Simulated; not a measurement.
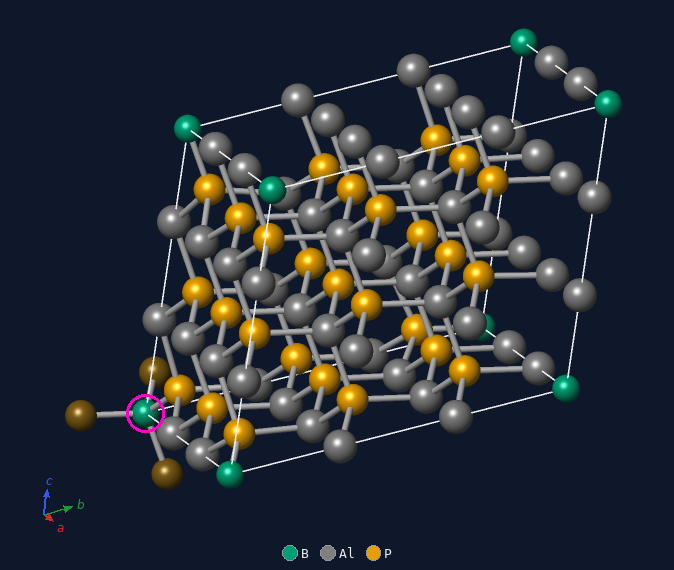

Crystal structure, ball-and-stick style, seen slightly off an axis. The frame is the simulation cell; atoms at its boundary are shown with their periodic copies. The neighbours of the ringed atom that lie outside the box are added in fainter colours.

Lattice: a = 11.56 Å, b = 11.56 Å, c = 11.56 Å, α = 60.00°, β = 60.00°, γ = 60.00°.

A stick is drawn for Al–P up to 2.96 Å, B–P up to 2.22 Å (cut-off distances).

The composition is Al₂₆BP₂₇.

What kind of lattice is this?

Answer. Face-centred cubic.

What element is marked by the ring, and how is it coordinated?

Answer. It is the only boron atom in the cell, bonded to four P in a tetrahedral arrangement at about 2.1 Å.

What are the neighbours of Al?

Answer. Four P in a tetrahedral arrangement at about 2.4 Å.

How do the bonded atoms link up through the crystal?

Answer. The bonds build a three-dimensional framework.

The initial geometry was a structure as deposited in the Crystallography Open Database, repeated into a supercell with a point defect put in. The atoms were relaxed in a fixed cell with DFT, PBE, plane-wave PAW, scalar-relativistic.

Cost: the run behind this (54 atoms in its input) needed 3.1 min (wall time) on one thread of Arm Neoverse V2, with a peak memory of 1.7 GiB. Command: `dft run input.yaml --threads 1 --pin off --max-ram 3072MiB --backend cpu --events-out ev --progress --plain --runs-dir out`. The host was shared, and the program was a development build.
